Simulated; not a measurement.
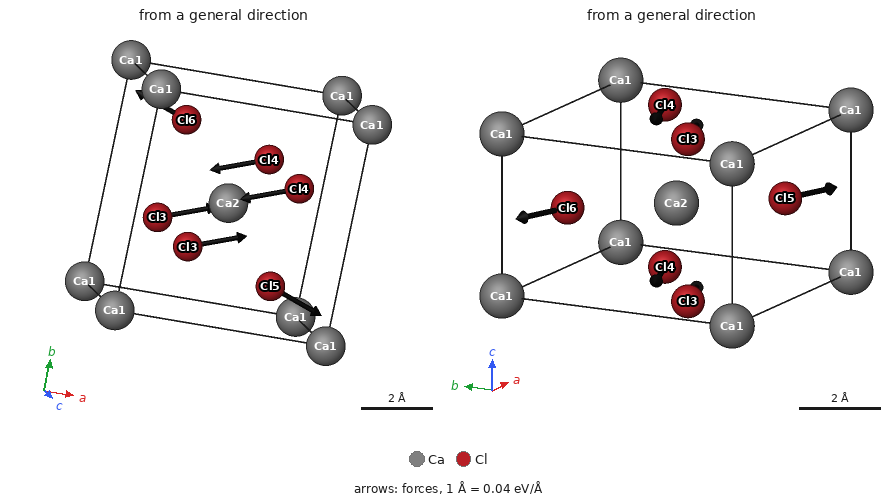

We look at a spheres-only model of the crystal from two general directions. The parallelepiped is the simulation cell. The arrows are the computed forces on the atoms.

System: CaCl₂. Electronic-structure method: unnamed code, DFT, PBEsol, plane waves, PAW. Parameters: plane-wave cutoff 420 eV, k-point mesh 4×4×4, no spin polarisation.

Question: Is the structure at rest?

Answer: No. The atoms still feel forces of up to about 0.054 eV/Å, above a usual threshold of 0.01 to 0.03 eV/Å.

Question: On which atom is the force largest?

Answer: All Cl atoms, about 0.054 eV/Å.

Provenance: a structure as deposited in the Crystallography Open Database. Earlier steps of the study may have refined or changed the cell and positions. It went into a calculation with the program.

The PBEsol single point behind this (6 atoms in its input) took 4.9 s of wall time on 4 threads of Arm Neoverse N1, with a peak memory of 0.49 GiB. The host was shared with other jobs. The program was a development build.
